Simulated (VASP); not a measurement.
Dielectric calculation of WO₃ (part 1 of 2)

WO₃ (P6/mmm, 12 atoms in the cell), computed with Kohn-Sham DFT of a periodic cell, PBE, VASP PAW PBE potentials, recommended, no spin polarisation (VASP 6.6.1).

The structure derives from an entry of the Crystallography Open Database. It belongs to a series of runs on one base structure; here: grid = ENCUT=300 k=4x4x6 EDIFF=1e-08 PREC=Accurate LREAL=False SIGMA=0.01.

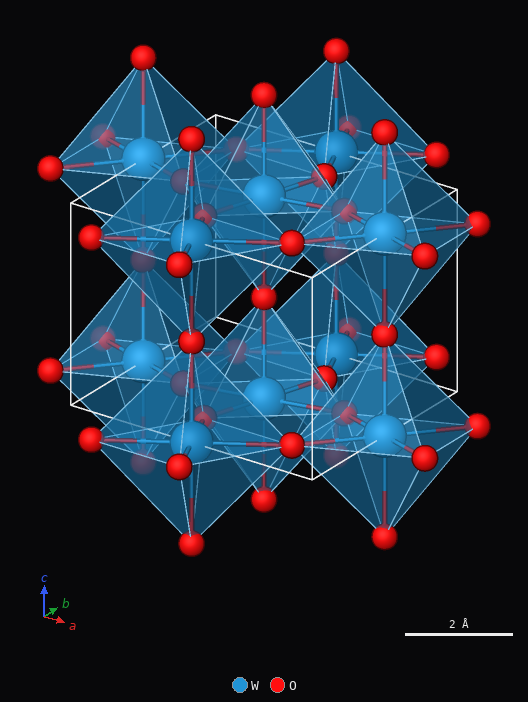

The input geometry (polyhedral view of the cell of the calculation, seen slightly off an axis; polyhedra are completed across the faces of the cell).

### INCAR
```
ALGO     = Normal         # electronic algorithm
EDIFF    = 1E-8           # SCF threshold, eV
ENCUT    = 300            # plane-wave cutoff, eV
GGA      = PE             # functional
ISIF     = 2              # what is computed and relaxed
ISMEAR   = 0              # smearing method
LASPH    = T              # aspherical terms in the spheres
LCHARG   = F              # write CHGCAR
LEPSILON = T              # dielectric tensor by DFPT
LREAL    = F              # projectors in reciprocal space
LWAVE    = F              # write WAVECAR
NELM     = 100            # most SCF steps
PREC     = Accurate       # precision mode
SIGMA    = 0.01           # smearing width, eV
```

### KPOINTS
```
k-points
0
Gamma
  4 4 6
```

### POSCAR
```
WO3
1.0
    7.2980000000      0.0000000000      0.0000000000
   -3.6490000000      6.3202533968      0.0000000000
    0.0000000000      0.0000000000      3.8990000000
W O
3 9
Direct
    0.0000000000      0.5000000000      0.0000000000
    0.5000000000      0.5000000000      0.0000000000
    0.5000000000      0.0000000000      0.0000000000
    0.4240000000      0.2120000000      0.0000000000
    0.2120000000      0.7880000000      0.0000000000
    0.7880000000      0.5760000000      0.0000000000
    0.5760000000      0.7880000000      0.0000000000
    0.7880000000      0.2120000000      0.0000000000
    0.2120000000      0.4240000000      0.0000000000
    0.0000000000      0.5000000000      0.5000000000
    0.5000000000      0.5000000000      0.5000000000
    0.5000000000      0.0000000000      0.5000000000
```

Command:
```bash
cat potpaw_PBE.64/W_sv/POTCAR potpaw_PBE.64/O/POTCAR > POTCAR
mpirun -np 1 vasp_std > vasp.out
```

### OSZICAR
```
N       E                     dE             d eps       ncg     rms          rms(c)
DAV:   1     0.859977757665E+03    0.85998E+03   -0.43196E+04  2000   0.117E+03
DAV:   2    -0.668614342534E+02   -0.92684E+03   -0.89327E+03  2133   0.409E+02
DAV:   3    -0.133152007173E+03   -0.66291E+02   -0.65616E+02  2131   0.119E+02
DAV:   4    -0.134521595096E+03   -0.13696E+01   -0.13646E+01  2064   0.179E+01
DAV:   5    -0.134555007944E+03   -0.33413E-01   -0.33382E-01  2087   0.264E+00    0.810E+01
DAV:   6    -0.111098320509E+03    0.23457E+02   -0.10620E+02  2089   0.558E+01    0.213E+01
DAV:   7    -0.110405059914E+03    0.69326E+00   -0.97091E+00  1941   0.151E+01    0.170E+01
DAV:   8    -0.110067092716E+03    0.33797E+00   -0.17255E+00  2111   0.848E+00    0.326E+00
DAV:   9    -0.110001750827E+03    0.65342E-01   -0.18097E-01  2117   0.262E+00    0.684E-01
DAV:  10    -0.109998293744E+03    0.34571E-02   -0.25850E-02  2142   0.996E-01    0.682E-01
[... 112 further cycles ...]
RMM:   4    -0.478241252481E+01   -0.95882E-01   -0.80000E-02  3193   0.116E+00    0.248E-01
RMM:   5    -0.480501076551E+01   -0.22598E-01   -0.35862E-03  3117   0.244E-01    0.611E-02
RMM:   6    -0.480913954683E+01   -0.41288E-02   -0.36566E-04  3327   0.764E-02    0.268E-02
RMM:   7    -0.481055748780E+01   -0.14179E-02   -0.42369E-05  3071   0.282E-02    0.670E-03
RMM:   8    -0.481100210649E+01   -0.44462E-03   -0.54017E-06  3237   0.106E-02    0.272E-03
RMM:   9    -0.481122537128E+01   -0.22326E-03   -0.80825E-07  3141   0.382E-03    0.104E-03
RMM:  10    -0.481125893279E+01   -0.33562E-04   -0.41461E-07  3329   0.156E-03    0.359E-04
RMM:  11    -0.481124400546E+01    0.14927E-04   -0.48247E-07  3312   0.655E-04    0.196E-04
RMM:  12    -0.481124649851E+01   -0.24931E-05    0.22500E-07  3294   0.264E-04    0.322E-05
RMM:  13    -0.481124472596E+01    0.17726E-05    0.13759E-07  2457   0.782E-05    0.975E-06
```

### Parts of OUTCAR
```
EDIFF = 1E-8
   ENCUT = 300
   GGA = PE
   ISIF = 2
   ISMEAR = 0
   LASPH = T
   LEPSILON = T
   LREAL = F
   NELM = 100
   PREC = Accurate

 Found     16 irreducible k-points:

 Following reciprocal coordinates:
            Coordinates               Weight
  0.000000  0.000000  0.000000      1.000000
  0.250000 -0.000000  0.000000      6.000000
  0.500000 -0.000000  0.000000      3.000000
  0.250000  0.250000  0.000000      6.000000
  0.000000  0.000000  0.166667      2.000000
  0.250000 -0.000000  0.166667     12.000000
   k-points           NKPTS =     16   k-points in BZ     NKDIM =     16   number of bands    NBANDS=     57
   number of dos      NEDOS =    301   number of ions     NIONS =     12
   total plane-waves  NPLWV =  42336
   dimension x,y,z NGX =    42 NGY =   42 NGZ =   24
   dimension x,y,z NGXF=    84 NGYF=   84 NGZF=   48
   ions per type =               3   9
   NGX,Y,Z   is equivalent  to a cutoff of   9.57,  9.57, 10.23 a.u.
   NGXF,Y,Z  is equivalent  to a cutoff of  19.13, 19.13, 20.47 a.u.
 SYSTEM =  unknown system
   PREC   = accura    normal or accurate (medium, high low for compatibility)
   ISTART =      0    job   : 0-new  1-cont  2-samecut
   ICHARG =      2    charge: 1-file 2-atom 10-const
   ISPIN  =      1    spin polarized calculation?
   LNONCOLLINEAR =      F non collinear calculations
   LSORBIT =      F    spin-orbit coupling
   LASPH  =      T    aspherical Exc in radial PAW
   ENCUT  =  300.0 eV  22.05 Ry    4.70 a.u.  10.31 10.31  5.51*2*pi/ulx,y,z
   NELM   =    100;   NELMIN=  2; NELMDL= -5     # of ELM steps
   EDIFF  = 0.1E-07   stopping-criterion for ELM
   LREAL  =      F    real-space projection
   EDIFFG = 0.1E-06   stopping-criterion for IOM
   NSW    =      0    number of steps for IOM
   IBRION =     -1    ionic relax: 0-MD 1-quasi-New 2-CG
   NFREE  =      0    steps in history (QN), initial steepest desc. (CG)
   ISIF   =      2    stress and relaxation
   ISYM   =      2    0-nonsym 1-usesym 2-fastsym
   POTIM  = 0.5000    time-step for ionic-motion
   TEBEG  =    0.0;   TEEND  =   0.0 temperature during run
   PSTRESS=    0.0 pullay stress
   NELECT =      96.0000    total number of electrons
   NUPDOWN=      -1.0000    fix difference up-down
   EMIN   =  10.00;   EMAX   =-10.00  energy-range for DOS
   EFERMI =   0.00;   METHOD = LEGACY
   ISMEAR =     0;   SIGMA  =   0.01  broadening in eV -4-tet -1-fermi 0-gaus
   EFERMI_NEDOS =   21; number of points for ismear=-14 and -15
   IALGO  =     38    algorithm
   IMIX   =      4    mixing-type and parameters
     AMIX     =   0.40;   BMIX     =  1.00
     AMIX_MAG =   1.60;   BMIX_MAG =  1.00
  volume/ion in A,a.u.               =      14.99       101.14
  Fermi-wavevector in a.u.,A,eV,Ry     =   1.328010  2.509575 23.995382  1.763611
  Thomas-Fermi vector in A             =   2.457280
   LORBIT       =      0    0 simple, 1 ext, 2 COOP (PROOUT), +10 PAW based schemes
   GGA     = PE    functional components
   LHFCALC =     F    Hartree Fock is set to
   AEXX    =    0.0000 exact exchange contribution
   IVDW    =     0    specifies the selected vdW correction
   LEPSILON=     T    determine dielectric tensor
   LRPA    =     F    only Hartree local field effects (RPA)
 non-spin polarized calculation
 Gauss-broadening in eV      SIGMA  =   0.01
  energy-cutoff  :      300.00
  volume of cell :      179.84
 maximum number of plane-waves:      2153
 NGX is ok and might be reduce to    42
   NGX = 21   NGY = 21   NGZ = 11

--------------------------------------- Ionic step        1  -------------------------------------------

 number of electron      95.9999895 magnetization

 E-fermi :   0.9372     XC(G=0):  -9.1451     alpha+bet : -8.5662

 val. band max:        0.8470185013   @ k =   0.0000   0.0000   0.5000
 cond. band min:       1.4722113193   @ k =   0.0000   0.0000   0.0000
 fundamental gap:      0.6251928180
 Fermi energy:         0.9371989856

 k-point     1 :       0.0000    0.0000    0.0000
  band No.  band energies     occupation
      1     -74.0605      2.00000
      2     -74.0581      2.00000
      3     -74.0581      2.00000
      4     -38.3679      2.00000
      5     -38.3571      2.00000
      6     -38.3571      2.00000
      7     -38.2739      2.00000
      8     -38.2309      2.00000
      9     -38.2309      2.00000
     10     -38.1708      2.00000
     11     -38.1629      2.00000
     12     -38.1629      2.00000
     13     -17.9157      2.00000
     14     -17.4166      2.00000
     15     -17.4166      2.00000
     16     -16.6877      2.00000
     17     -16.6877      2.00000
     18     -16.6800      2.00000
     19     -15.9473      2.00000
     20     -15.8581      2.00000
     21     -15.8581      2.00000
     22      -6.4127      2.00000
     23      -6.2235      2.00000
     24      -6.2235      2.00000
     25      -4.9948      2.00000
     26      -3.1176      2.00000
     27      -2.8951      2.00000
     28      -2.8951      2.00000
     29      -2.5017      2.00000
     30      -2.1500      2.00000
     31      -2.0162      2.00000
     32      -2.0162      2.00000
     33      -2.0092      2.00000
     34      -1.7492      2.00000
     35      -1.7492      2.00000
     36      -1.7182      2.00000
     37      -1.7182      2.00000
     38      -0.8071      2.00000
     39      -0.8071      2.00000
     40      -0.6772      2.00000
     41      -0.5439      2.00000
     42      -0.5439      2.00000
     43      -0.4397      2.00000
     44      -0.4397      2.00000
     45      -0.3003      2.00000
     46      -0.1175      2.00000
     47      -0.0791      2.00000
     48      -0.0791      2.00000
     49       1.4722      0.00000
     50       1.5867      0.00000
     51       1.5867      0.00000
     52       3.2960      0.00000
     53       3.2960      0.00000
     54       4.9479      0.00000
     55       5.0650      0.00000
     56       5.0650      0.00000
     57       5.2031      0.00000

 k-point     2 :       0.2500   -0.0000    0.0000
  band No.  band energies     occupation
      1     -74.0600      2.00000
      2     -74.0584      2.00000
      3     -74.0581      2.00000
      4     -38.3607      2.00000
      5     -38.3452      2.00000
      6     -38.3439      2.00000
      7     -38.2834      2.00000
      8     -38.2503      2.00000
      9     -38.2349      2.00000
     10     -38.1697      2.00000
     11     -38.1639      2.00000
     12     -38.1629      2.00000
     13     -17.7876      2.00000
     14     -17.3530      2.00000
     15     -17.2372      2.00000
     16     -16.7140      2.00000
     17     -16.6861      2.00000
     18     -16.6614      2.00000
     19     -16.1943      2.00000
     20     -16.1126      2.00000
     21     -15.8829      2.00000
     22      -6.3103      2.00000
     23      -5.7751      2.00000
     24      -5.6055      2.00000
     25      -4.7746      2.00000
     26      -3.0479      2.00000
     27      -2.9388      2.00000
     28      -2.9323      2.00000
     29      -2.8593      2.00000
     30      -2.7255      2.00000
     31      -2.5365      2.00000
     32      -2.5081      2.00000
     33      -2.0508      2.00000
     34      -1.7944      2.00000
     35      -1.6940      2.00000
     36      -1.6675      2.00000
     37      -1.3474      2.00000
     38      -0.9049      2.00000
     39      -0.8440      2.00000
     40      -0.7809      2.00000
     41      -0.7298      2.00000
     42      -0.7255      2.00000
     43      -0.4907      2.00000
     44      -0.4578      2.00000
     45      -0.3749      2.00000
     46      -0.1996      2.00000
     47      -0.1770      2.00000
     48      -0.0855      2.00000
     49       1.5457      0.00000
     50       2.2690      0.00000
     51       2.2764      0.00000
     52       3.4851      0.00000
     53       3.7280      0.00000
     54       4.5536      0.00000
     55       4.6403      0.00000
     56       5.0318      0.00000
     57       5.2519      0.00000

 k-point     3 :       0.5000   -0.0000    0.0000
  band No.  band energies     occupation
      1     -74.0593      2.00000
      2     -74.0588      2.00000
      3     -74.0582      2.00000
      4     -38.3599      2.00000
      5     -38.3170      2.00000
      6     -38.3074      2.00000
      7     -38.3073      2.00000
      8     -38.2898      2.00000
      9     -38.2380      2.00000
     10     -38.1680      2.00000
     11     -38.1655      2.00000
     12     -38.1629      2.00000
     13     -17.6691      2.00000
     14     -17.1313      2.00000
     15     -16.9262      2.00000
     16     -16.8388      2.00000
     17     -16.6258      2.00000
     18     -16.5847      2.00000
     19     -16.5621      2.00000
     20     -16.5559      2.00000
     21     -15.8862      2.00000
     22      -6.2995      2.00000
     23      -4.4934      2.00000
     24      -4.4359      2.00000
     25      -4.4096      2.00000
     26      -4.0848      2.00000
     27      -3.9344      2.00000
     28      -3.6484      2.00000
     29      -2.9896      2.00000
     30      -2.7019      2.00000
     31      -2.6625      2.00000
     32      -2.3943      2.00000
     33      -2.0606      2.00000
     34      -2.0376      2.00000
     35      -1.9054      2.00000
     36      -1.6009      2.00000
     37      -1.3049      2.00000
     38      -1.2199      2.00000
     39      -1.1179      2.00000
     40      -0.8467      2.00000
     41      -0.8048      2.00000
     42      -0.6096      2.00000
     43      -0.5648      2.00000
     44      -0.4420      2.00000
     45      -0.3748      2.00000
     46      -0.0930      2.00000
     47      -0.0396      2.00000
     48       0.0362      2.00000
     49       1.5482      0.00000
     50       3.4252      0.00000
     51       3.4999      0.00000
     52       3.5093      0.00000
     53       3.5578      0.00000
     54       3.6423      0.00000
     55       4.4179      0.00000
     56       4.9072      0.00000
     57       5.0320      0.00000

 k-point     4 :       0.2500    0.2500    0.0000
  band No.  band energies     occupation
      1     -74.0594      2.00000
      2     -74.0588      2.00000
      3     -74.0581      2.00000
      4     -38.3452      2.00000
      5     -38.3435      2.00000
      6     -38.3074      2.00000
      7     -38.3073      2.00000
      8     -38.2707      2.00000
      9     -38.2450      2.00000
     10     -38.1681      2.00000
     11     -38.1655      2.00000
     12     -38.1628      2.00000
     13     -17.5868      2.00000
     14     -17.3249      2.00000
     15     -16.9082      2.00000
     16     -16.8507      2.00000
     17     -16.6688      2.00000
     18     -16.5797      2.00000
     19     -16.5701      2.00000
     20     -16.1535      2.00000
     21     -16.1415      2.00000
     22      -5.7908      2.00000
     23      -5.6444      2.00000
     24      -4.4757      2.00000
     25      -4.2351      2.00000
     26      -4.1793      2.00000
     27      -3.5674      2.00000
     28      -2.9188      2.00000
     29      -2.8236      2.00000
     30      -2.7325      2.00000
     31      -2.6472      2.00000
     32      -2.5465      2.00000
     33      -2.4224      2.00000
     34      -2.2542      2.00000
     35      -2.0228      2.00000
     36      -1.5716      2.00000
     37      -1.2317      2.00000
     38      -1.0729      2.00000
     39      -0.8846      2.00000
     40      -0.8072      2.00000
     41      -0.7354      2.00000
     42      -0.6883      2.00000
     43      -0.6472      2.00000
     44      -0.5182      2.00000
     45      -0.3400      2.00000
     46      -0.3330      2.00000
     47      -0.1808      2.00000
     48       0.0940      2.00000
     49       2.2097      0.00000
     50       2.3269      0.00000
     51       3.4094      0.00000
```
